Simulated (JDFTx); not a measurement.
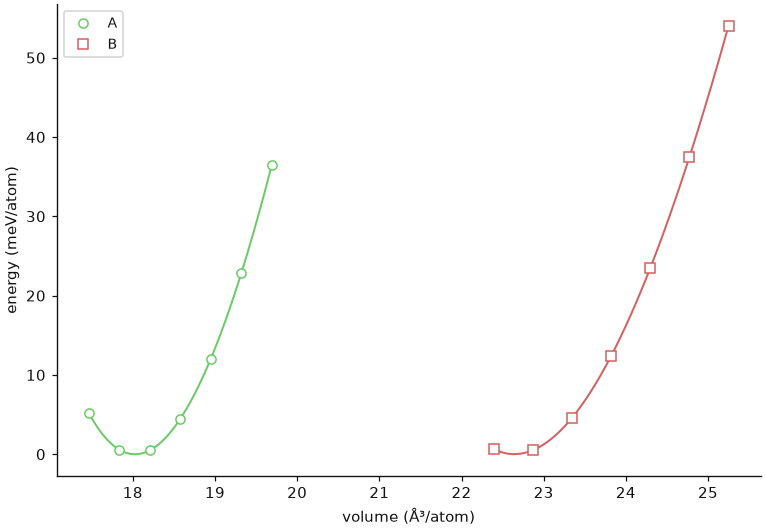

The figure compares two calculations of the energy against volume, each curve from its own zero. The first is for InAs, space group Fm-3m (No. 225).

The cell holds 2 atoms.

How it was computed, with JDFTx 1.7.0 (patched build): plane-wave DFT, no spin polarisation; energies at scaled volumes of the given cell, shape and fractions fixed, counted from the fit's minimum, third-order Birch-Murnaghan fit. Level: PBEsol.

```json
{"setting": "k mesh", "value": "8×8×8"}
{"setting": "occupations", "value": "Fermi–Dirac"}
{"setting": "smearing width", "value": "0.05 eV"}
{"setting": "potentials", "value": "PseudoDojo SR PBEsol 0.4.1 standard"}
{"setting": "wave cutoff", "value": "1143 eV"}
{"setting": "density cutoff", "value": "9143 eV"}
```

In the second, In is replaced by Al on all its sites, which gives AlAs in the same structure. The second calculation uses k mesh 9×9×9.

> Which of A and B is the second calculation, and what did the change do?

A. The equilibrium volume falls from 22.64 to 18.03 Å³/atom (−20 %) and the bulk modulus rises from 71.4 to 89.7 GPa (+26 %).

V0 and the bulk modulus come from third-order Birch–Murnaghan fits.
